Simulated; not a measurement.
SbI₃

```yaml
crystal:
  lattice:
    - [7.55381, 0.00000, 0.00000]
    - [-3.77691, -6.54179, 0.00000]
    - [0.00000, 0.00000, -21.10625]
  atoms:
    - { symbol: Sb, position: [0.00000, 0.00000, 0.81800] }
    - { symbol: Sb, position: [0.33333, 0.66667, 0.48467] }
    - { symbol: Sb, position: [0.66667, 0.33333, 0.15133] }
    - { symbol: Sb, position: [0.33333, 0.66667, 0.84867] }
    - { symbol: Sb, position: [0.66667, 0.33333, 0.51533] }
    - { symbol: Sb, position: [0.00000, 0.00000, 0.18200] }
    - { symbol: I, position: [0.00200, 0.66050, 0.91950] }
    - { symbol: I, position: [0.33533, 0.32717, 0.58617] }
    - { symbol: I, position: [0.66867, 0.99383, 0.25283] }
    - { symbol: I, position: [0.65850, 0.99800, 0.91950] }
    - { symbol: I, position: [0.99183, 0.66467, 0.58617] }
    - { symbol: I, position: [0.32517, 0.33133, 0.25283] }
    - { symbol: I, position: [0.33950, 0.34150, 0.91950] }
    - { symbol: I, position: [0.00617, 0.67483, 0.25283] }
    - { symbol: I, position: [0.67283, 0.00817, 0.58617] }
    - { symbol: I, position: [0.33133, 0.00617, 0.74717] }
    - { symbol: I, position: [0.66467, 0.67283, 0.41383] }
    - { symbol: I, position: [0.99800, 0.33950, 0.08050] }
    - { symbol: I, position: [0.67483, 0.66867, 0.74717] }
    - { symbol: I, position: [0.00817, 0.33533, 0.41383] }
    - { symbol: I, position: [0.34150, 0.00200, 0.08050] }
    - { symbol: I, position: [0.32717, 0.99183, 0.41383] }
    - { symbol: I, position: [0.99383, 0.32517, 0.74717] }
    - { symbol: I, position: [0.66050, 0.65850, 0.08050] }
```

Space group R-3.

Theory: DFT, PAW plane waves, PBE.

What will maps of the electron localisation function show?

Sb–I (2.90 Å): the ELF peaks at about 0.65 in the valence shell of I, 1.3 Å from its nucleus, and is about 0.60 at the midpoint.
Sb–I (3.35 Å): the ELF peaks at about 0.75 in the valence shell of I, 1.3 Å from its nucleus, and drops to about 0.30 between the two atoms.

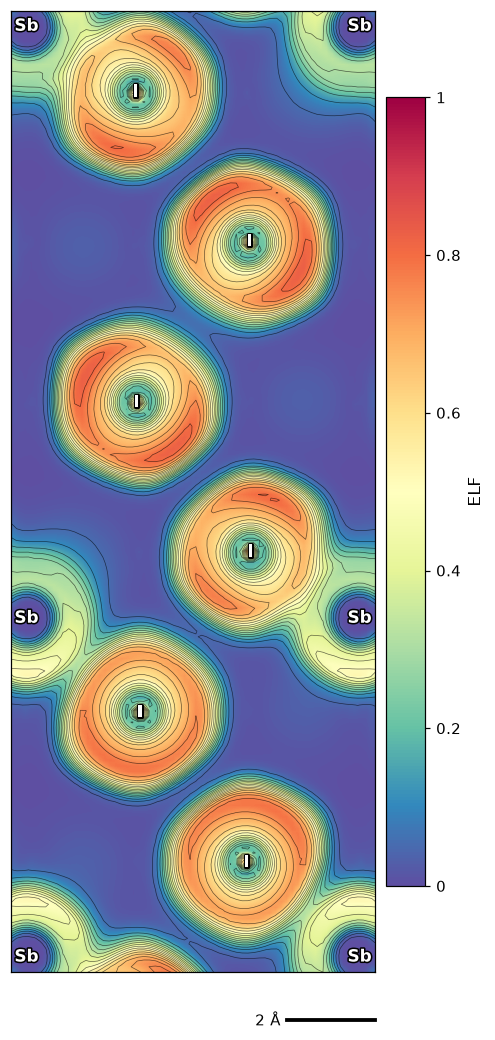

Computed electron localisation function on the (010) plane of the conventional cell. 

Timing: the run behind this (8 atoms in its input) took 73 s on one thread (processor not recorded). The program was a development build.
